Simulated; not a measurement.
Run report: ZnO, geometry relaxation (part 2 of 2)

ZnO (P6₃mc, 4 atoms in the cell); DFT PBEsol, scalar-relativistic, plane waves, PAW, no spin polarisation; cutoff 420 eV, 12×12×6 k-mesh, Gaussian smearing of 0.02 eV. The structure derives from a Materials Project entry.

Geometry of the input (Å; fractional positions):
```
3.2374  0.0000  0.0000
-1.6187  2.8036  0.0000
0.0000  0.0000  5.2221
Zn 0.6667  0.3333  0.5006
Zn 0.3333  0.6667  0.0006
O  0.6667  0.3333  0.8797
O  0.3333  0.6667  0.3797
```

```
basis re-selected at this cell: Δ(F+E_penalty+E_count) = +1.179e-3 eV, ΔP = -0.042 GPa vs the last step (what re-selecting the basis moved, of the pressure what is left beyond the Pulay correction that the steps carried, after the strain that the cell walked since its last selection, with what the two solves' SCF thresholds leave and, on support functions, any second-order correction that the steps lacked; it is no measure of the basis error at this ecutwfc). This SCF's stress stands 4.07e-2 GPa from its target on what of the cell is left free (relax.cell.stress_tol is 5.00e-2 GPa) and its largest allowed force component is 1.44e-3 eV/Å (relax.f_tol is 5.00e-3 eV/Å): within both
SCF converged after 7 iterations
Free energy (F): -7684.258088 eV
Harris-Foulkes:  -7684.258088 eV  (|F-HF|=4.55e-12)
Internal energy: -7684.258088 eV  (E = F + TS)
E sigma→0 (E₀):  -7684.258088 eV
Fermi energy:    7.572666 eV
--- Per-component energies (eV) ---
  E_band       = 63.727477
  E_kinetic    = 610.776028
  E_local      = -3986.447159  (includes V_loc(G=0)·N_el)
  E_nonlocal   = 1338.098293
  E_hartree    = 1633.966683
  E_xc         = -415.063118
  E_vxc        = -289.598048  (∫ρ·V_xc dr)
  E_paw        = -3894.552765  (= ΣΔE_a)
  E_vpaw       = -877.039163  (= ΣTr[D̂ρ^β])
  E_aug_tail   = 0.004186  (compensation charges beyond the density's cutoff)
  E_ewald      = -2972.705522
  E_core_change = 1.665286  (= ΣΔE_core)
  E_smearing   = -0.000000  (= −TS)
  E_closure    = 0.000000  (closes the sum)
  Σ components = -7684.258088   (vs F -7684.258088, Δ=0.00e0)
--- Forces (eV/Å), atoms counted from 1 ---
  atom   1  Zn    -0.00000000     0.00000000     0.00144332
  atom   2  Zn     0.00000000    -0.00000000     0.00144332
  atom   3  O      0.00000000    -0.00000000    -0.00144326
  atom   4  O     -0.00000000     0.00000000    -0.00144326
  max |Σ_I F_I| component: 1.28e-7 eV/Å
--- Stress (GPa, compression-positive) ---
       -0.040734      -0.000000       0.000000
       -0.000000      -0.040734      -0.000000
        0.000000       0.000000      -0.031423
  P = ⅓ Tr σ = -0.0376 GPa (-0.376 kbar)
--- Band table (eV; the first three rows and the last of 76) ---
  k-point 0: bands = ["-10.8882", "-10.1308", "1.4353", "1.4437", "1.4437", "1.4881", "1.6393", "1.6393", "2.6624", "2.6624", "2.8792", "2.8792", "3.1573", "6.4099", "6.4099", "7.1252", "7.2204", "7.2204", "7.9245", "12.3950", "15.3240", "20.0822"]
  k-point 1: bands = ["-10.8403", "-10.1846", "1.3345", "1.4333", "1.4508", "1.4508", "1.6194", "1.6194", "2.6823", "2.6823", "2.8709", "2.8709", "3.4577", "6.4652", "6.4652", "6.5503", "7.1677", "7.1677", "8.5879", "12.1528", "15.5395", "20.0852"]
  k-point 2: bands = ["-10.7074", "-10.3290", "1.2087", "1.3083", "1.4739", "1.4739", "1.5704", "1.5704", "2.7330", "2.7330", "2.8427", "2.8427", "4.1384", "5.7534", "6.6155", "6.6155", "7.0211", "7.0211", "9.5935", "11.5089", "16.1644", "18.6013"]
  k-point 75: bands = ["-9.9823", "-9.9823", "1.3958", "1.3958", "1.6349", "1.6349", "2.2196", "2.2196", "2.6652", "2.6652", "3.2090", "3.2090", "3.4661", "3.4661", "4.4722", "4.4722", "5.9364", "5.9364", "15.0973", "15.0973", "15.1549", "15.1549"]
--- Relaxed structure (3 steps of the walk, 3 accepted, 1 SCFs on fresh bases) ---
  F+E_penalty+E_count = -7684.25808833 eV   max|allowed force component| = 1.443e-3 eV/Å   (the final SCF, on the basis selected at the relaxed cell)
  cell:  # Å, volume = 47.1238 Å³
    - [3.230473609335629, -2.8806241025860493e-11, 1.076778150889999e-35]
    - [-1.6152368046428676, 2.7976722119542643, 8.328907984085979e-37]
    - [1.736914369088421e-35, -1.157942912725614e-35, 5.214075610989666]
  atoms:
    - { symbol: Zn, position: [0.6666666666666666, 0.3333333333333333, 0.5006434762029206] }
    - { symbol: Zn, position: [0.33333333333333326, 0.6666666666666666, 0.0006434762029205309] }
    - { symbol: O, position: [0.6666666666666666, 0.3333333333333333, 0.8796665237970793] }
    - { symbol: O, position: [0.33333333333333326, 0.6666666666666666, 0.3796665237970795] }
```

### Trajectory as extended XYZ (Å, eV, eV/Å), 4 frames, from step=1 to step=4
```
4
Lattice="3.2374 0.0000 0.0000 -1.6187 2.8036 0.0000 0.0000 0.0000 5.2221" Properties=species:S:1:pos:R:3:forces:R:3 step=1 energy=-7684.25722 pressure_GPa=-0.86
Zn    1.6187    0.9345    2.6141    0.0000   0.0000  -0.0005
Zn    0.0000    1.8691    0.0031    0.0000   0.0000  -0.0005
O     1.6187    0.9345    4.5939    0.0000   0.0000   0.0005
O     0.0000    1.8691    1.9829    0.0000   0.0000   0.0005
4
Lattice="3.2338 0.0000 0.0000 -1.6169 2.8006 0.0000 0.0000 0.0000 5.2175" Properties=species:S:1:pos:R:3:forces:R:3 step=2 energy=-7684.25848 pressure_GPa=-0.41
Zn    1.6169    0.9335    2.6120    0.0000   0.0000   0.0003
Zn    0.0000    1.8671    0.0032    0.0000   0.0000   0.0003
O     1.6169    0.9335    4.5899    0.0000   0.0000  -0.0003
O     0.0000    1.8671    1.9811    0.0000   0.0000  -0.0003
4
Lattice="3.2305 0.0000 0.0000 -1.6152 2.7977 0.0000 0.0000 0.0000 5.2141" Properties=species:S:1:pos:R:3:forces:R:3 step=3 energy=-7684.25927 pressure_GPa=0.00
Zn    1.6152    0.9326    2.6104    0.0000   0.0000   0.0014
Zn    0.0000    1.8651    0.0034    0.0000   0.0000   0.0014
O     1.6152    0.9326    4.5866    0.0000   0.0000  -0.0014
O     0.0000    1.8651    1.9796    0.0000   0.0000  -0.0014
4
Lattice="3.2305 0.0000 0.0000 -1.6152 2.7977 0.0000 0.0000 0.0000 5.2141" Properties=species:S:1:pos:R:3:forces:R:3 step=4 energy=-7684.25809 pressure_GPa=-0.04
Zn    1.6152    0.9326    2.6104    0.0000   0.0000   0.0014
Zn    0.0000    1.8651    0.0034    0.0000   0.0000   0.0014
O     1.6152    0.9326    4.5866    0.0000   0.0000  -0.0014
O     0.0000    1.8651    1.9796    0.0000   0.0000  -0.0014
```

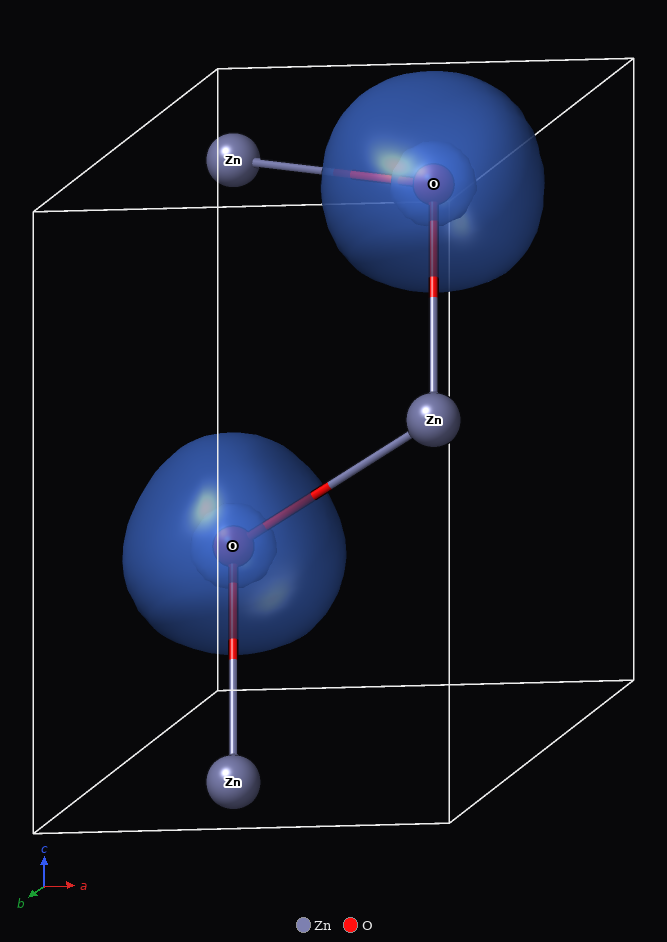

Isosurface of the electron localisation function at 0.65 (blue), seen at an oblique angle. Only the valence region is drawn (cores and ρ < 0.01 e/Å³ removed). Sticks mark near contacts. The outline is the cell set on symmetry axes. Along the contacts the grid gives the following. Zn–O (1.97 Å): the ELF is about 0.25 at the midpoint. The plotted fields are those of the smooth pseudo-waves, so they aren't physical inside the PAW spheres.

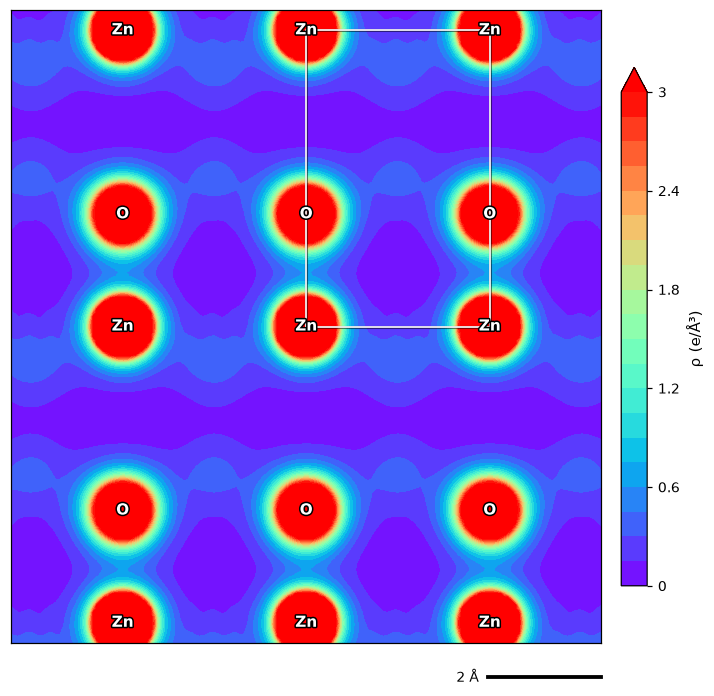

Valence charge density (pseudo) on the (010) plane of the conventional cell. The plane passes through Zn and O nuclei. Zn–O (1.98 Å): ρ at the midpoint is about 0.62 e/Å³. Away from the nuclei the density in this plane falls to 0.05 e/Å³ at its lowest.

### Results in brief

```csv
quantity,value
outcome,converged
space group (tolerance 0.01 Å),P6₃mc (186)
electrons treated,36
free energy,−7684.2581 eV
Fermi energy,7.573 eV
gap on the k-point mesh,0.70 eV
pressure,−0.04 GPa
final volume,47.12 Å³
largest force (length of the vector) at the end,0.001 eV/Å
final cell,"a = 3.230 Å, b = 3.230 Å, c = 5.214 Å, α = 90.00°, β = 90.00°, γ = 120.00°"
hardware,"1 thread of Arm Neoverse V2, 240 GiB of memory available, shared host"
wall time,41 s
peak memory,0.45 GiB
```
